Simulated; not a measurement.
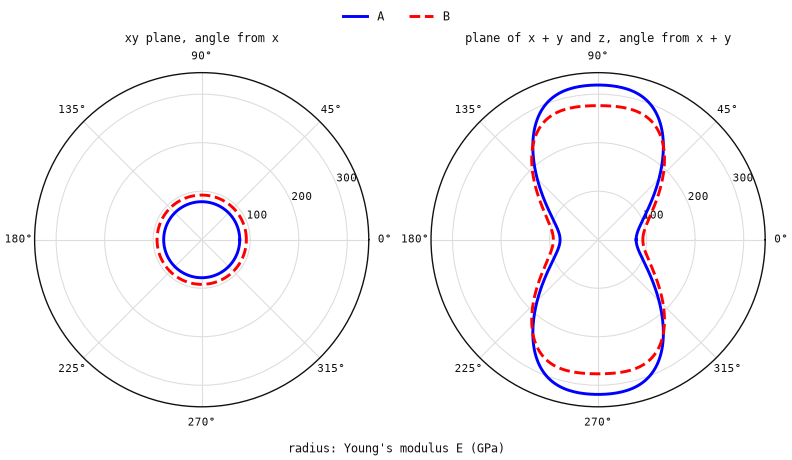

The figure compares two calculations of the directional Young's modulus. The first is for MgO, space group P6_3/mmc (No. 194).

Starting cell:
```
CELL_PARAMETERS angstrom
3.42658 0.00000 0.00000
-1.71329 2.96750 0.00000
0.00000 0.00000 4.11259
ATOMIC_POSITIONS crystal
Mg 0.66667 0.33333 0.75000
Mg 0.33333 0.66667 0.25000
O 0.66667 0.33333 0.25000
O 0.33333 0.66667 0.75000
```

Method: elastic stress-strain coefficients at zero temperature from small strains of the given cell, Voigt order xx yy zz yz xz xy, Cartesian axes of the cell vectors; plane waves with PAW datasets, Γ-centred k mesh. Level: LDA, no spin polarisation.

- wave cutoff: 420 eV
- k mesh: 12×12×6
- occupations: fixed
- ions: relaxed
- strain amplitude: 0.002

In the second, the cell is compressed by 3.0 % in volume, to 10.14 Å³/atom, with its shape relaxed.

**Which of A and B is the second calculation, and what did the change do?**

A. The bulk modulus rises from 153.9 to 173.7 GPa (+13 %), the shear modulus falls from 65.6 to 63.8 GPa (−2.7 %), the least Young's modulus over all directions falls from 92.0 to 78.4 GPa (−15 %) and the largest rises from 277.4 to 318.8 GPa (+15 %). The shift of the bulk modulus amounts to a pressure derivative K′ = −d ln K/d ln V of 3.96.

Run times: of two timed runs behind this (LDA elastic-constant; inputs of 4 atoms), the shorter took 59 s of wall time and the longer 62 s, on one thread of Intel Xeon Platinum 8488C (Sapphire Rapids). Launch command: `dft run input.yaml --threads 1 --pin off --max-ram 3072MiB --backend cpu --events-out ev --progress --plain --runs-dir out`. The hosts were shared with other jobs. The program was a development build.
